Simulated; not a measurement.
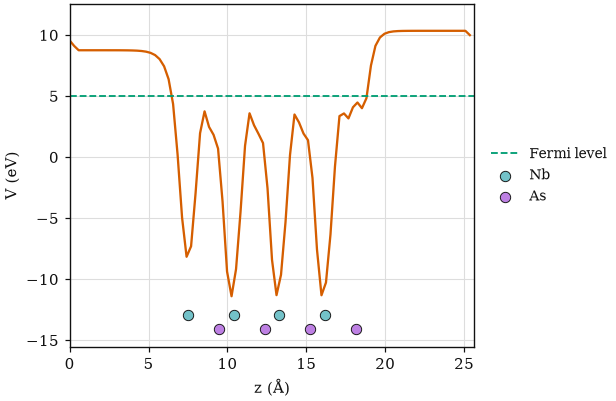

Plane-averaged electrostatic potential energy of an electron across the slab; circles at the bottom mark the heights of the atoms.

The material is a (001) slab cut from NbAs (I4_1md), unrelaxed, ended by As above and Nb below, 8 atoms in the cell; a = 3.44 Å, b = 3.44 Å, c = 25.65 Å, α = 90.00°, β = 90.00°, γ = 90.00°.

Method: DFT PBEsol, scalar-relativistic, plane waves, PAW, no spin polarisation, 10×10×1 k mesh, 420 eV cutoff, Gaussian smearing of 0.1 eV.

Question: Read off the work function of each face.

Answer: The work function is 5.38 eV at the right face and 3.78 eV at the left.

Question: How thick are slab and vacuum?

Answer: The outermost atoms are 10.6 Å apart, which leaves 15.0 Å of vacuum in a cell 25.6 Å high.

Question: Do the two faces differ, and what does that say about the slab's dipole?

Answer: The vacuum level is 1.59 eV higher at the right than at the left, so the slab carries a dipole along its normal; the ramp in the vacuum, at or near the edge of the plot, is the dipole correction that keeps each side flat.

The atoms aren't at rest in this cell (largest force 1.1 eV/Å), so the relaxed material can differ.

Run time: the PBEsol single point behind this (8 atoms in its input) needed 57 s (wall time) on one thread of Intel Xeon Platinum 8259CL (Skylake/Cascade Lake), with a peak memory of 0.84 GiB. Command: `dft run input.yaml --threads 1 --pin off --max-ram 2560MiB --backend cpu --events-out ev --progress --plain --runs-dir out`. The host was shared, so the time is rough. The program was a development build.
